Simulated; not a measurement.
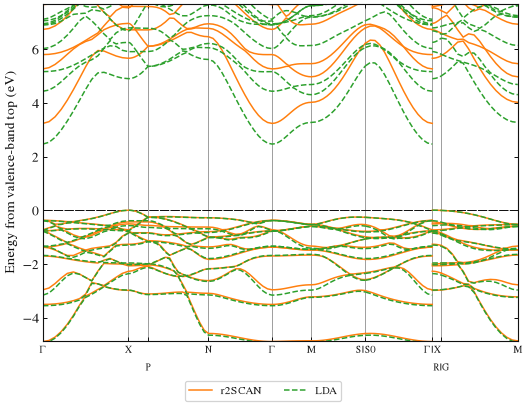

Band structures of Sr$_{2}$SnO$_{4}$, space group I4/mmm (No. 139), 7 atoms in the cell, by two methods on the same cell. Each is counted from its own valence-band top.

> What changes from one method to the other?

r2SCAN gives a gap of 3.23 eV along the path and LDA gives a gap of 2.46 eV along the path. Over the top 3 filled bands the two differ by 0.02 eV on average.

Settings. r2SCAN: DFT r2SCAN, scalar-relativistic, plane waves, PAW, no spin polarisation, 8×8×8 k mesh, 500 eV cutoff, Gaussian smearing of 0.02 eV. LDA: DFT LDA, scalar-relativistic, plane waves, PAW, no spin polarisation, 8×8×8 k mesh, 420 eV cutoff, Gaussian smearing of 0.02 eV.

The atoms aren't at rest in this cell (largest force 0.3 eV/Å), so the relaxed material can differ.

Wall time of the runs with 7 atoms in the input: LDA single point, 2 min; r2SCAN single point, 2.6 min. They ran on one thread of Intel Xeon at 2.7 GHz. Each time covers all that its run computed. The hosts were shared, so the times are rough. The program was a development build.
